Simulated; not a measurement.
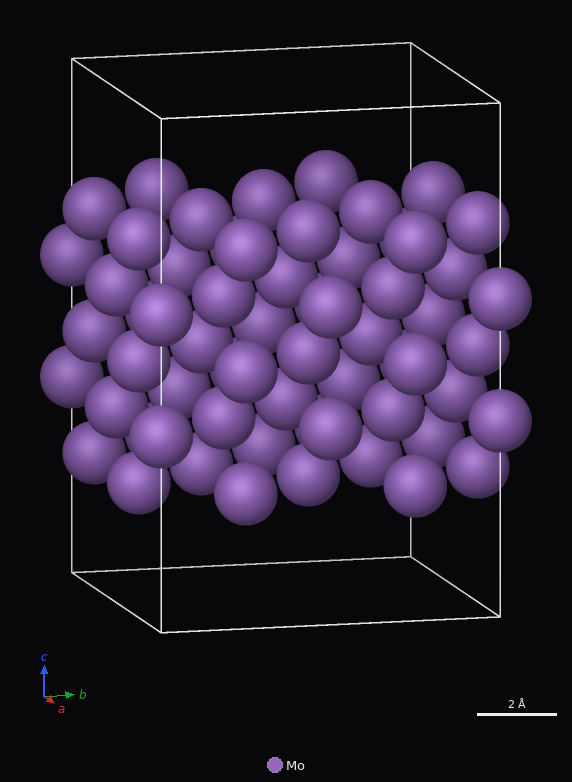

**Figure 1.** The starting structure (spheres-only view of the 2 × 2 repeat of the cell, with the vacuum cut short, seen slightly off an axis). An atom can appear more than once, as a periodic image.

# Run report: Mo, geometry relaxation (part 1 of 2)

- system: Mo (slab, 10 atoms in the cell)
- method: DFT PBE, scalar-relativistic, plane waves, PAW, no spin polarisation

The structure derives from an entry of the Crystallography Open Database. The input holds or restrains some coordinates.

## What the program printed
```
Engine: dft, x86_64-unknown-linux-gnu
Pseudopotentials: kind: paw
Pseudopotential: Mo, paw, valence charge 14, recommended cutoff 420 eV (normal), Mo.paw
Functional definition: PBE
  parameter kappa = 0.804
  parameter beta = 0.06672455060314922
  exchange = pbe_x(kappa = kappa, mu = beta*pi^2/3)
  correlation = pbe_c(beta = beta)
Crystal: 10 atoms, lattice volume = 465.876 Å³
Basis set: ecut = 420 eV, 9205 PW (Γ), exchange–correlation on 60×60×320 points (8 copies of the dense FFT grid, shifted against one another)
Bands: 84, of which v1, the nominal top of the filled ones, is band 70 counted from 1 (69 counted from 0)
Symmetry: 16 space group operations
k-points: 10 of 49
Non-local potential: Mo, projectors of the file, l = 0: 3, l = 1: 2, l = 2: 2, l = 3: 1
PAW form: soft (Blöchl's): semilocal exchange-correlation on the pseudo side does not see the compensation charge
PAW one-centre angular grid: Mo, 590 points (default); XC on 64 Gauss nodes
Initial density: superposition of atomic densities (neutral atoms: chi_scale 0, normalization atom), corrected by the library's trained network
Initial wavefunctions: pseudopotential atomic-orbital guess
Functional: x = pbe(κ = 0.804, μ = 0.2195149727645171), c = pbe(β = 0.06672455060314922)
SCF iter   1: F=—  HF=-49551.431332 eV  |F-HF|=—  |Δ(HF+E_count)|=         —  Δρ=8.52e-3  dr2=1.46e0  ethr=1.77e-3  p=0.000 e·Å  D=1.11e-13 V/Å  ΔV_dip=-0.00 eV  dr2_dipole=4.46e-9  V_vac-E_F(+/−)=4.03/4.03 eV  ⟨swp⟩=9.1  Hψ=3896  notcnv=0
efield: sawtooth ramp at fractional position 0.9500 (placed from the atoms, in the widest stretch of the axis that holds none; the zero of the levels goes with the place), width 0.1000; the density the first Hamiltonian is built on has a dipole p = 0.000 e·Å; the dipole correction subtracts the counter field D = 1.11e-13 V/Å, which shifts the + side's vacuum level by -0.00 eV against the − side's; the planar-averaged density in the ramp window peaks in size at 1.3e-5 e/Å³
preconditioner: auto → LDOS  [metal: Δε(μ)=0.011 eV  Ē_g=3.435 eV  σ=0.100 eV  W_gap=0.06  n_scr=96 (ndim 8)  ℏωp=13.3 eV  f_vac=0.570  D(μ)=18.61/eV (n_scr^D=138)  β→1.0]
SCF iter   2: F=—  HF=-49551.359464 eV  |F-HF|=—  |Δ(HF+E_count)|=   7.19e-2  Δρ=3.83e-3  dr2=1.42e-1  ethr=1.04e-3  p=-0.000 e·Å  D=-9.46e-7 V/Å  ΔV_dip=0.00 eV  dr2_dipole=2.27e-8  V_vac-E_F(+/−)=3.96/3.96 eV  ⟨swp⟩=2.0  Hψ=1068  notcnv=0  defer=46
SCF iter   3: F=—  HF=-49551.356570 eV  |F-HF|=—  |Δ(HF+E_count)|=   2.89e-3  Δρ=2.37e-3  dr2=4.97e-2  ethr=1.01e-4  p=-0.000 e·Å  D=-7.64e-7 V/Å  ΔV_dip=0.00 eV  dr2_dipole=2.70e-9  V_vac-E_F(+/−)=3.94/3.94 eV  ⟨swp⟩=2.0  Hψ=1146  notcnv=0  defer=46
SCF iter   4: F=—  HF=-49551.351974 eV  |F-HF|=—  |Δ(HF+E_count)|=   4.60e-3  Δρ=5.27e-4  dr2=3.78e-3  ethr=3.55e-5  p=-0.000 e·Å  D=-4.21e-7 V/Å  ΔV_dip=0.00 eV  dr2_dipole=1.06e-9  V_vac-E_F(+/−)=3.94/3.94 eV  ⟨swp⟩=2.1  Hψ=1067  notcnv=0  defer=46
SCF iter   5: F=—  HF=-49551.351977 eV  |F-HF|=—  |Δ(HF+E_count)|=   3.08e-6  Δρ=1.04e-4  dr2=3.67e-5  ethr=2.70e-6  p=-0.000 e·Å  D=-1.76e-7 V/Å  ΔV_dip=0.00 eV  dr2_dipole=1.68e-10  V_vac-E_F(+/−)=3.94/3.94 eV  ⟨swp⟩=2.3  Hψ=1107  notcnv=0  defer=26
SCF iter   6: F=-49551.352011 eV  HF=-49551.352009 eV  |F-HF|=2.19e-6  |Δ(HF+E_count)|=   3.17e-5  Δρ=2.08e-5  dr2=2.32e-6  ethr=1.61e-8  p=0.000 e·Å  D=3.61e-8 V/Å  ΔV_dip=-0.00 eV  dr2_dipole=3.29e-11  V_vac-E_F(+/−)=3.94/3.94 eV  ⟨swp⟩=14.2  Hψ=4003  notcnv=0
SCF 1 converged in 6 iterations: F = -49551.352011 eV  dr2 = 2.32e-6
  greatest PAW one-centre occupation: 0.998 electrons in one spin orbital (limit 2), on the Mo atom at site 9 (counted from 0), in its partial waves of l = 0
relax step   1: F+E_penalty+E_count = -49551.35201079 eV  Δ(F+E_penalty+E_count) = +0.000e0 eV  max|allowed force component| = 1.449e0 eV/Å  Δτ_max = 0.0000 Å  (6 SCF iters, dr2 threshold 2.25e-5 eV, accepted)
Initial density: handed on by an earlier stage of this run
Initial wavefunctions: those handed on with the density
iter 1 solved again at ethr=1.63e-3 eV; its pass at ethr=3.10e-3 eV (dr2=2.28e0 eV) is discarded
SCF iter   1: F=—  HF=-49551.702259 eV  |F-HF|=—  |Δ(HF+E_count)|=         —  Δρ=1.17e-2  dr2=2.75e0  ethr=1.63e-3  p=0.000 e·Å  D=1.32e-6 V/Å  ΔV_dip=-0.00 eV  dr2_dipole=7.44e-1  V_vac-E_F(+/−)=3.94/3.94 eV  ⟨swp⟩=1.6  Hψ=2931  notcnv=0  defer=32
efield: sawtooth ramp at fractional position 0.9500 (handed on by an earlier solve), width 0.1000; the density the first Hamiltonian is built on has a dipole p = 0.000 e·Å; the dipole correction subtracts the counter field D = 1.32e-6 V/Å, which shifts the + side's vacuum level by -0.00 eV against the − side's; the planar-averaged density in the ramp window peaks in size at 2.9e-6 e/Å³
preconditioner: auto → LDOS  [metal: Δε(μ)=0.012 eV  Ē_g=3.592 eV  σ=0.100 eV  W_gap=0.07  n_scr=96 (ndim 8)  ℏωp=13.3 eV  f_vac=0.577  D(μ)=15.98/eV (n_scr^D=122)  β→1.0]
SCF iter   2: F=—  HF=-49551.642144 eV  |F-HF|=—  |Δ(HF+E_count)|=   6.01e-2  Δρ=5.94e-3  dr2=5.14e-1  ethr=1.63e-3  p=0.001 e·Å  D=3.82e-4 V/Å  ΔV_dip=-0.01 eV  dr2_dipole=8.48e-2  V_vac-E_F(+/−)=3.92/3.93 eV  ⟨swp⟩=2.6  Hψ=1168  notcnv=0  defer=32
SCF iter   3: F=—  HF=-49551.634015 eV  |F-HF|=—  |Δ(HF+E_count)|=   8.13e-3  Δρ=4.85e-3  dr2=2.93e-1  ethr=3.67e-4  p=-0.003 e·Å  D=-1.13e-3 V/Å  ΔV_dip=0.03 eV  dr2_dipole=3.10e-3  V_vac-E_F(+/−)=3.96/3.94 eV  ⟨swp⟩=2.5  Hψ=1345  notcnv=0  defer=32
SCF iter   4: F=—  HF=-49551.607287 eV  |F-HF|=—  |Δ(HF+E_count)|=   2.67e-2  Δρ=6.81e-4  dr2=6.38e-3  ethr=2.09e-4  p=-0.002 e·Å  D=-6.70e-4 V/Å  ΔV_dip=0.02 eV  dr2_dipole=1.21e-3  V_vac-E_F(+/−)=3.96/3.94 eV  ⟨swp⟩=2.3  Hψ=1191  notcnv=0  defer=36
SCF iter   5: F=—  HF=-49551.606903 eV  |F-HF|=—  |Δ(HF+E_count)|=   3.84e-4  Δρ=2.08e-4  dr2=2.85e-4  ethr=4.55e-6  p=-0.001 e·Å  D=-3.96e-4 V/Å  ΔV_dip=0.01 eV  dr2_dipole=1.39e-6  V_vac-E_F(+/−)=3.95/3.95 eV  ⟨swp⟩=2.7  Hψ=1176  notcnv=0  defer=37
SCF iter   6: F=-49551.606901 eV  HF=-49551.606928 eV  |F-HF|=2.77e-5  |Δ(HF+E_count)|=   2.55e-5  Δρ=6.84e-5  dr2=4.65e-5  ethr=7.14e-8  p=-0.000 e·Å  D=-1.80e-4 V/Å  ΔV_dip=0.00 eV  dr2_dipole=2.48e-7  V_vac-E_F(+/−)=3.95/3.95 eV  ⟨swp⟩=12.9  Hψ=4584  notcnv=0
SCF 2 converged in 6 iterations: F = -49551.606901 eV  dr2 = 4.65e-5
relax step   2: F+E_penalty+E_count = -49551.60690055 eV  Δ(F+E_penalty+E_count) = -2.549e-1 eV  max|allowed force component| = 9.479e-1 eV/Å  Δτ_max = 0.1948 Å  (6 SCF iters, dr2 threshold 1.00e-4 eV, accepted)
SCF iter   1: F=—  HF=-49551.830276 eV  |F-HF|=—  |Δ(HF+E_count)|=         —  Δρ=1.15e-2  dr2=6.28e0  ethr=3.10e-3  p=-0.000 e·Å  D=-1.80e-4 V/Å  ΔV_dip=0.00 eV  dr2_dipole=2.37e0  V_vac-E_F(+/−)=3.93/3.93 eV  ⟨swp⟩=4.0  Hψ=1712  notcnv=0  defer=31
efield: sawtooth ramp at fractional position 0.9500 (handed on by an earlier solve), width 0.1000; the density the first Hamiltonian is built on has a dipole p = -0.000 e·Å; the dipole correction subtracts the counter field D = -1.80e-4 V/Å, which shifts the + side's vacuum level by +0.00 eV against the − side's; the planar-averaged density in the ramp window peaks in size at 2.4e-6 e/Å³
preconditioner: auto → LDOS  [metal: Δε(μ)=0.012 eV  Ē_g=3.605 eV  σ=0.100 eV  W_gap=0.07  n_scr=96 (ndim 8)  ℏωp=13.3 eV  f_vac=0.578  D(μ)=16.41/eV (n_scr^D=122)  β→1.0]
SCF iter   2: F=—  HF=-49551.734560 eV  |F-HF|=—  |Δ(HF+E_count)|=   9.57e-2  Δρ=3.93e-3  dr2=3.76e-1  ethr=3.10e-3  p=0.020 e·Å  D=7.60e-3 V/Å  ΔV_dip=-0.18 eV  dr2_dipole=8.95e-2  V_vac-E_F(+/−)=3.83/4.01 eV  ⟨swp⟩=1.6  Hψ=982  notcnv=0  defer=34
SCF iter   3: F=—  HF=-49551.722588 eV  |F-HF|=—  |Δ(HF+E_count)|=   1.20e-2  Δρ=2.89e-3  dr2=7.19e-2  ethr=2.68e-4  p=0.013 e·Å  D=5.04e-3 V/Å  ΔV_dip=-0.12 eV  dr2_dipole=1.11e-2  V_vac-E_F(+/−)=3.87/3.99 eV  ⟨swp⟩=2.5  Hψ=1549  notcnv=0  defer=51
SCF iter   4: F=—  HF=-49551.711622 eV  |F-HF|=—  |Δ(HF+E_count)|=   1.10e-2  Δρ=6.88e-4  dr2=5.67e-3  ethr=5.14e-5  p=0.015 e·Å  D=5.84e-3 V/Å  ΔV_dip=-0.14 eV  dr2_dipole=1.82e-4  V_vac-E_F(+/−)=3.87/4.00 eV  ⟨swp⟩=2.0  Hψ=1350  notcnv=0  defer=51
SCF iter   5: F=—  HF=-49551.711254 eV  |F-HF|=—  |Δ(HF+E_count)|=   3.68e-4  Δρ=2.45e-4  dr2=6.98e-4  ethr=4.05e-6  p=0.013 e·Å  D=5.20e-3 V/Å  ΔV_dip=-0.12 eV  dr2_dipole=2.86e-6  V_vac-E_F(+/−)=3.88/4.00 eV  ⟨swp⟩=2.7  Hψ=1203  notcnv=0  defer=48
SCF iter   6: F=—  HF=-49551.711252 eV  |F-HF|=—  |Δ(HF+E_count)|=   2.25e-6  Δρ=6.98e-5  dr2=6.09e-5  ethr=4.99e-7  p=0.012 e·Å  D=4.75e-3 V/Å  ΔV_dip=-0.11 eV  dr2_dipole=9.44e-6  V_vac-E_F(+/−)=3.89/4.00 eV  ⟨swp⟩=2.6  Hψ=1136  notcnv=0  defer=48
SCF iter   7: F=-49551.711242 eV  HF=-49551.711251 eV  |F-HF|=9.07e-6  |Δ(HF+E_count)|=   4.80e-7  Δρ=2.43e-5  dr2=1.07e-5  ethr=4.01e-8  p=0.011 e·Å  D=4.46e-3 V/Å  ΔV_dip=-0.10 eV  dr2_dipole=4.36e-6  V_vac-E_F(+/−)=3.89/4.00 eV  ⟨swp⟩=14.4  Hψ=3770  notcnv=0
SCF 3 converged in 7 iterations: F = -49551.711242 eV  dr2 = 1.07e-5
relax step   3: F+E_penalty+E_count = -49551.71124220 eV  Δ(F+E_penalty+E_count) = -1.043e-1 eV  max|allowed force component| = 3.203e-1 eV/Å  Δτ_max = 0.1113 Å  (7 SCF iters, dr2 threshold 5.62e-5 eV, accepted)
iter 1 solved again at ethr=8.41e-4 eV; its pass at ethr=3.10e-3 eV (dr2=1.18e0 eV) is discarded
SCF iter   1: F=—  HF=-49551.765159 eV  |F-HF|=—  |Δ(HF+E_count)|=         —  Δρ=6.48e-3  dr2=1.24e0  ethr=8.41e-4  p=0.011 e·Å  D=4.46e-3 V/Å  ΔV_dip=-0.10 eV  dr2_dipole=3.44e-1  V_vac-E_F(+/−)=3.90/4.00 eV  ⟨swp⟩=1.0  Hψ=2374  notcnv=0  defer=56
efield: sawtooth ramp at fractional position 0.9500 (handed on by an earlier solve), width 0.1000; the density the first Hamiltonian is built on has a dipole p = 0.011 e·Å; the dipole correction subtracts the counter field D = 4.46e-3 V/Å, which shifts the + side's vacuum level by -0.10 eV against the − side's; the planar-averaged density in the ramp window peaks in size at 1.4e-6 e/Å³
preconditioner: auto → LDOS  [metal: Δε(μ)=0.053 eV  Ē_g=3.557 eV  σ=0.100 eV  W_gap=0.28  n_scr=96 (ndim 8)  ℏωp=13.3 eV  f_vac=0.575  D(μ)=15.02/eV (n_scr^D=120)  β→1.0]
SCF iter   2: F=—  HF=-49551.742396 eV  |F-HF|=—  |Δ(HF+E_count)|=   2.28e-2  Δρ=4.01e-3  dr2=2.13e-1  ethr=8.41e-4  p=0.004 e·Å  D=1.69e-3 V/Å  ΔV_dip=-0.04 eV  dr2_dipole=1.29e-3  V_vac-E_F(+/−)=3.94/3.98 eV  ⟨swp⟩=2.5  Hψ=1077  notcnv=0  defer=56
SCF iter   3: F=—  HF=-49551.732364 eV  |F-HF|=—  |Δ(HF+E_count)|=   1.00e-2  Δρ=2.85e-3  dr2=1.23e-1  ethr=1.52e-4  p=0.008 e·Å  D=3.01e-3 V/Å  ΔV_dip=-0.07 eV  dr2_dipole=8.57e-3  V_vac-E_F(+/−)=3.92/3.99 eV  ⟨swp⟩=2.7  Hψ=1217  notcnv=0  defer=56
SCF iter   4: F=—  HF=-49551.725636 eV  |F-HF|=—  |Δ(HF+E_count)|=   6.73e-3  Δρ=7.92e-4  dr2=9.98e-3  ethr=8.79e-5  p=0.008 e·Å  D=3.23e-3 V/Å  ΔV_dip=-0.08 eV  dr2_dipole=7.72e-4  V_vac-E_F(+/−)=3.91/3.99 eV  ⟨swp⟩=2.0  Hψ=980  notcnv=0  defer=56
SCF iter   5: F=—  HF=-49551.724769 eV  |F-HF|=—  |Δ(HF+E_count)|=   8.67e-4  Δρ=3.33e-4  dr2=1.82e-3  ethr=7.13e-6  p=0.009 e·Å  D=3.33e-3 V/Å  ΔV_dip=-0.08 eV  dr2_dipole=3.28e-5  V_vac-E_F(+/−)=3.91/3.99 eV  ⟨swp⟩=2.0  Hψ=1126  notcnv=0  defer=56
SCF iter   6: F=—  HF=-49551.724677 eV  |F-HF|=—  |Δ(HF+E_count)|=   9.23e-5  Δρ=8.11e-5  dr2=1.17e-4  ethr=1.30e-6  p=0.009 e·Å  D=3.61e-3 V/Å  ΔV_dip=-0.08 eV  dr2_dipole=4.10e-7  V_vac-E_F(+/−)=3.90/3.99 eV  ⟨swp⟩=2.0  Hψ=957  notcnv=0  defer=56
SCF iter   7: F=-49551.724666 eV  HF=-49551.724671 eV  |F-HF|=5.16e-6  |Δ(HF+E_count)|=   5.49e-6  Δρ=1.59e-5  dr2=5.33e-6  ethr=8.37e-9  p=0.010 e·Å  D=3.86e-3 V/Å  ΔV_dip=-0.09 eV  dr2_dipole=1.51e-6  V_vac-E_F(+/−)=3.90/3.99 eV  ⟨swp⟩=13.4  Hψ=4448  notcnv=0
SCF 4 converged in 7 iterations: F = -49551.724666 eV  dr2 = 5.33e-6
relax step   4: F+E_penalty+E_count = -49551.72466611 eV  Δ(F+E_penalty+E_count) = -1.342e-2 eV  max|allowed force component| = 9.842e-2 eV/Å  Δτ_max = 0.0567 Å  (7 SCF iters, dr2 threshold 1.17e-5 eV, accepted)
SCF iter   1: F=—  HF=-49551.727655 eV  |F-HF|=—  |Δ(HF+E_count)|=         —  Δρ=1.44e-3  dr2=5.19e-2  ethr=5.11e-4  p=0.010 e·Å  D=3.86e-3 V/Å  ΔV_dip=-0.09 eV  dr2_dipole=1.27e-2  V_vac-E_F(+/−)=3.90/3.99 eV  ⟨swp⟩=2.0  Hψ=1126  notcnv=0  defer=30
efield: sawtooth ramp at fractional position 0.9500 (handed on by an earlier solve), width 0.1000; the density the first Hamiltonian is built on has a dipole p = 0.010 e·Å; the dipole correction subtracts the counter field D = 3.86e-3 V/Å, which shifts the + side's vacuum level by -0.09 eV against the − side's; the planar-averaged density in the ramp window peaks in size at 2.2e-6 e/Å³
preconditioner: auto → LDOS  [metal: Δε(μ)=0.018 eV  Ē_g=3.571 eV  σ=0.100 eV  W_gap=0.10  n_scr=96 (ndim 8)  ℏωp=13.3 eV  f_vac=0.576  D(μ)=15.76/eV (n_scr^D=122)  β→1.0]
SCF iter   2: F=—  HF=-49551.726810 eV  |F-HF|=—  |Δ(HF+E_count)|=   8.45e-4  Δρ=8.25e-4  dr2=8.99e-3  ethr=3.71e-5  p=0.011 e·Å  D=4.37e-3 V/Å  ΔV_dip=-0.10 eV  dr2_dipole=2.77e-4  V_vac-E_F(+/−)=3.89/3.99 eV  ⟨swp⟩=1.0  Hψ=970  notcnv=0  defer=30
SCF iter   3: F=—  HF=-49551.726411 eV  |F-HF|=—  |Δ(HF+E_count)|=   3.99e-4  Δρ=5.85e-4  dr2=4.75e-3  ethr=6.42e-6  p=0.011 e·Å  D=4.18e-3 V/Å  ΔV_dip=-0.10 eV  dr2_dipole=1.91e-4  V_vac-E_F(+/−)=3.89/3.99 eV  ⟨swp⟩=2.5  Hψ=1095  notcnv=0  defer=30
SCF iter   4: F=—  HF=-49551.726138 eV  |F-HF|=—  |Δ(HF+E_count)|=   2.73e-4  Δρ=1.26e-4  dr2=2.30e-4  ethr=3.40e-6  p=0.011 e·Å  D=4.12e-3 V/Å  ΔV_dip=-0.10 eV  dr2_dipole=1.66e-5  V_vac-E_F(+/−)=3.90/3.99 eV  ⟨swp⟩=2.0  Hψ=1011  notcnv=0  defer=30
SCF iter   5: F=—  HF=-49551.726207 eV  |F-HF|=—  |Δ(HF+E_count)|=   6.93e-5  Δρ=7.26e-5  dr2=8.55e-5  ethr=1.64e-7  p=0.011 e·Å  D=4.09e-3 V/Å  ΔV_dip=-0.10 eV  dr2_dipole=2.16e-6  V_vac-E_F(+/−)=3.90/3.99 eV  ⟨swp⟩=2.0  Hψ=1102  notcnv=0  defer=30
SCF iter   6: F=—  HF=-49551.726205 eV  |F-HF|=—  |Δ(HF+E_count)|=   2.66e-6  Δρ=1.68e-5  dr2=4.72e-6  ethr=6.11e-8  p=0.010 e·Å  D=4.03e-3 V/Å  ΔV_dip=-0.09 eV  dr2_dipole=4.60e-9  V_vac-E_F(+/−)=3.90/3.99 eV  ⟨swp⟩=2.0  Hψ=906  notcnv=0  defer=30
SCF iter   7: F=-49551.726205 eV  HF=-49551.726205 eV  |F-HF|=2.15e-7  |Δ(HF+E_count)|=   1.01e-9  Δρ=3.17e-6  dr2=2.19e-7  ethr=6.53e-10  p=0.010 e·Å  D=3.98e-3 V/Å  ΔV_dip=-0.09 eV  dr2_dipole=9.44e-8  V_vac-E_F(+/−)=3.90/3.99 eV  ⟨swp⟩=12.3  Hψ=4066  notcnv=0
SCF 5 converged in 7 iterations: F = -49551.726205 eV  dr2 = 2.19e-7
relax step   5: F+E_penalty+E_count = -49551.72620460 eV  Δ(F+E_penalty+E_count) = -1.538e-3 eV  max|allowed force component| = 6.305e-3 eV/Å  Δτ_max = 0.0169 Å  (7 SCF iters, dr2 threshold 9.14e-7 eV, accepted)
iter 1 solved again at ethr=1.55e-10 eV; its pass at ethr=3.10e-3 eV (dr2=2.16e-7 eV) is discarded
SCF iter   1: F=—  HF=-49551.725880 eV  |F-HF|=—  |Δ(HF+E_count)|=         —  Δρ=3.27e-6  dr2=2.17e-7  ethr=1.55e-10  p=0.010 e·Å  D=3.98e-3 V/Å  ΔV_dip=-0.09 eV  dr2_dipole=8.99e-8  V_vac-E_F(+/−)=3.90/3.99 eV  ⟨swp⟩=1.3  Hψ=2023  notcnv=0
efield: sawtooth ramp at fractional position 0.9500 (handed on by an earlier solve), width 0.1000; the density the first Hamiltonian is built on has a dipole p = 0.010 e·Å; the dipole correction subtracts the counter field D = 3.98e-3 V/Å, which shifts the + side's vacuum level by -0.09 eV against the − side's; the planar-averaged density in the ramp window peaks in size at 2.1e-6 e/Å³
preconditioner: auto → LDOS  [metal: Δε(μ)=0.030 eV  Ē_g=3.570 eV  σ=0.100 eV  W_gap=0.17  n_scr=96 (ndim 8)  ℏωp=13.3 eV  f_vac=0.576  D(μ)=15.63/eV (n_scr^D=122)  β→1.0]
SCF iter   2: F=—  HF=-49551.726205 eV  |F-HF|=—  |Δ(HF+E_count)|=   3.25e-4  Δρ=3.33e-6  dr2=1.60e-7  ethr=1.55e-10  p=0.010 e·Å  D=3.95e-3 V/Å  ΔV_dip=-0.09 eV  dr2_dipole=1.77e-9  V_vac-E_F(+/−)=3.90/3.99 eV  ⟨swp⟩=2.0  Hψ=1387  notcnv=0
SCF iter   3: F=-49551.726205 eV  HF=-49551.726205 eV  |F-HF|=3.37e-8  |Δ(HF+E_count)|=   6.35e-9  Δρ=1.57e-6  dr2=4.41e-8  ethr=7.14e-11  p=0.010 e·Å  D=3.95e-3 V/Å  ΔV_dip=-0.09 eV  dr2_dipole=5.32e-9  V_vac-E_F(+/−)=3.90/3.99 eV  ⟨swp⟩=3.3  Hψ=3174  notcnv=0
SCF 6 converged in 3 iterations: F = -49551.726205 eV  dr2 = 4.41e-8
relax step   6: F+E_penalty+E_count = -49551.72620479 eV  Δ(F+E_penalty+E_count) = -1.913e-7 eV  max|allowed force component| = 6.275e-3 eV/Å  Δτ_max = 0.0000 Å  (3 SCF iters, accepted)
```

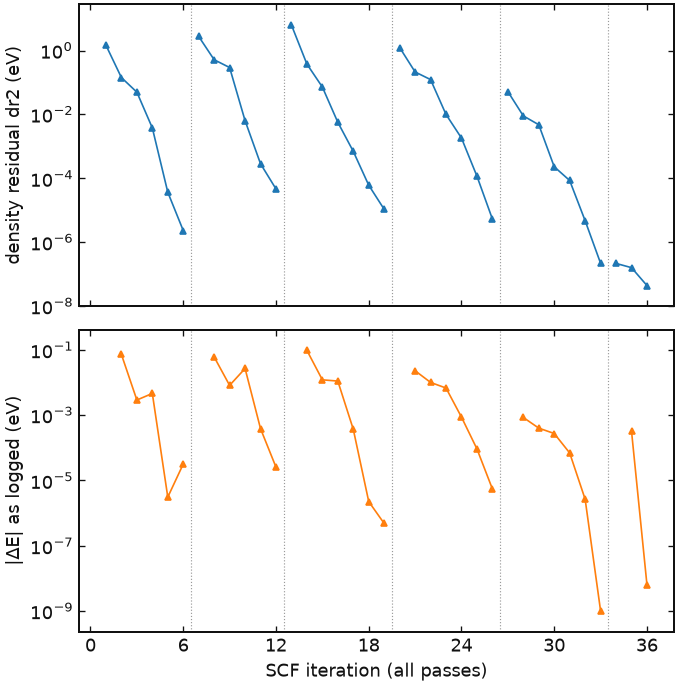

**Figure 2.** Convergence of the self-consistent field: density residual dr2 and size of the energy change against the SCF iteration. The dotted lines part the SCF passes of the relaxation: geometry steps, rejected trials and re-solves on a re-selected basis. The 6 passes take 3 to 7 iterations each, 36 in all.

A run of the PBE relaxation behind this (10 atoms in its input) needed 76 s of wall time on 2 threads of Intel Xeon Platinum 8488C (Sapphire Rapids), with a peak memory of 0.93 GiB. Command: `dft run input.yaml --threads 2 --pin off --max-ram 5120MiB --backend cpu --events-out ev --progress --plain --runs-dir out`. The host was shared, and the program was a development build.
